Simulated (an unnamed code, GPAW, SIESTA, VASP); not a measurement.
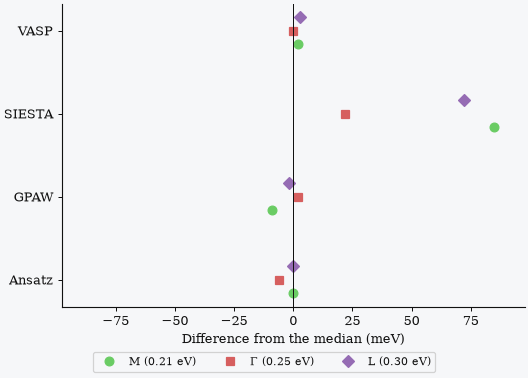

Lowest conduction level at each named k point, counted from the valence-band top at Γ, for GeSi, space group P1 (No. 1), 4 atoms in the cell, atoms moved at random, drawn with an rms of 0.05 Å; a = 3.90 Å, b = 3.90 Å, c = 6.45 Å, α = 90.00°, β = 90.00°, γ = 120.00°. Four programs ran PBEsol (no spin polarisation, no spin-orbit coupling) on the same cell and 8×8×4 k mesh. The plot shows each result less the median of the plane-wave runs, which the legend gives. In reduced coordinates of the cell that was run, M is (0.5, 0, 0) and L is (0.5, 0, 0.5). The smallest gap over all k points computed is less than these values: 0.15 eV in the unnamed code, from the valence top at Γ to the conduction bottom at (−0.5, −0.5, 0) in reduced coordinates.

### What spread should one expect between these programs?

The plane-wave programs (unnamed code, GPAW and VASP) agree within 11 meV at these points; their potentials differ as well, also in the shells treated as valence. SIESTA departs by up to +85 meV (at M).

```csv
program,kind,valence electrons,M (eV),Γ (eV),L (eV)
unnamed code,plane waves,36,0.214,0.241,0.301
GPAW,plane waves,16,0.205,0.249,0.299
SIESTA,local basis,36,0.299,0.269,0.373
VASP,plane waves,36,0.216,0.247,0.304
```

Settings. Unnamed-code PAW, 420 eV cutoff, Fermi-Dirac smearing of 0.05 eV (unnamed code). PAW data sets generated in the run's folder for this functional, 600 eV cutoff, Fermi-Dirac smearing of 0.05 eV (GPAW 26.7.0). PseudoDojo 0.4 standard (PBEsol files), Fermi-Dirac smearing of 0.05 eV (SIESTA). VASP PAW PBE potentials, release 64 (Ge_d, Si), 520 eV cutoff, Fermi-Dirac smearing of 0.05 eV (VASP 6.6.1).

Spin-orbit coupling is left out, which matters for Ge. LDA, GGA and most meta-GGA functionals understate gaps. The cell comes from a database of computed structures, and whether it is the stable form of this composition wasn't checked. The unnamed code and VASP: the PAW data sets were made with another functional. SIESTA: the basis of atomic orbitals isn't converged, which shifts gaps and empty levels.

How long it took:

|  | unnamed code | GPAW | VASP | SIESTA |
| --- | --- | --- | --- | --- |
| wall time | 12 s | – | – | – |
| run on | 1 thread | 1 thread | 1 core | 1 thread |
| processor | Intel Xeon at 2.3 GHz | Arm Neoverse V2 | Intel Xeon Platinum 8559C (Emerald Rapids) | Intel Xeon 6975P-C (Granite Rapids) |
| launch command | `dft run input.yaml --threads 1 --pin off --max-ram 3584MiB --backend cpu --events-out ev --progress --plain --runs-dir out` | `gpaw-setup -f PBEsol Ge Si; OMP_NUM_THREADS=1 python run.py` | `mpirun -np 1 vasp_std > vasp.out` | `siesta < SiGe.fdf > SiGe.out 2>&1` |

Each run was timed once on a shared host, so it is rough. A run may also have computed things that aren't shown. The unnamed code was a development build.
